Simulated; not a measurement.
```
Ti Fe H
1.0
    -4.21332    0.00000    4.21717
     4.39218    0.00000    4.38511
     0.00000    2.95856    0.00000
Ti Fe H
4 4 2
Direct
  0.25284 0.00000 0.50000
  0.75284 0.50000 0.50000
  0.74716 0.00000 0.50000
  0.24716 0.50000 0.50000
  0.50008 0.22946 0.00000
  0.00008 0.72946 0.00000
  0.99992 0.27054 0.00000
  0.49992 0.77054 0.00000
  0.00000 0.00000 0.00000
  0.50000 0.50000 0.00000
```

Space group Cmmm; a cell that goes back to a database of computed crystals (as listed there, or changed since), not necessarily the ambient phase; spin-polarised.

Computed with an electronic-structure code, DFT PBE, scalar-relativistic, plane waves, PAW.

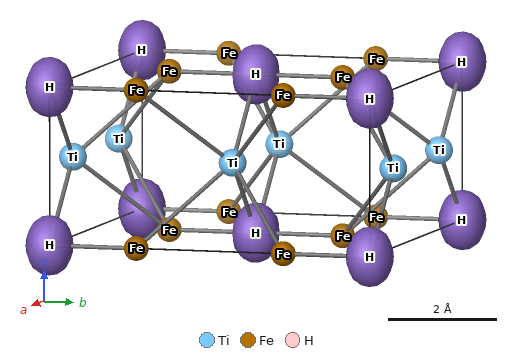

Ti₂Fe₂H. Isosurface of the electron localisation function at 0.8 (purple), seen slightly off an axis. Only the valence region is drawn (cores and ρ < 0.01 e/Å³ removed). Sticks mark near contacts.

Identify the bonds, lone pairs and shells in this picture.

The surface consists of two regions around hydrogen nuclei, counted in one cell of 10 atoms. Regions shared between cells count once. Profiles from the grid: Fe–H (1.68 Å): the ELF climbs to about 1 towards the hydrogen. Ti–H (2.11 Å): the ELF climbs to about 1 towards the hydrogen.

Which magnetic arrangement did the calculation end in?

Parallel moments on the main sites in this solution; site moments Fe: +0.6 μB (×4) in one cell of 10 atoms, with smaller moments on Ti (up to −0.14 μB).

Timing: the PBE cell relaxation behind this (5 atoms in its input) took 88 s of wall time on 2 threads of Arm Neoverse V2, with a peak memory of 0.93 GiB. The command was `dft run input.yaml --threads 2 --pin off --max-ram 5120MiB --backend cpu --events-out ev --progress --plain --runs-dir out`. The host was shared, so the time is rough. The program was a development build.
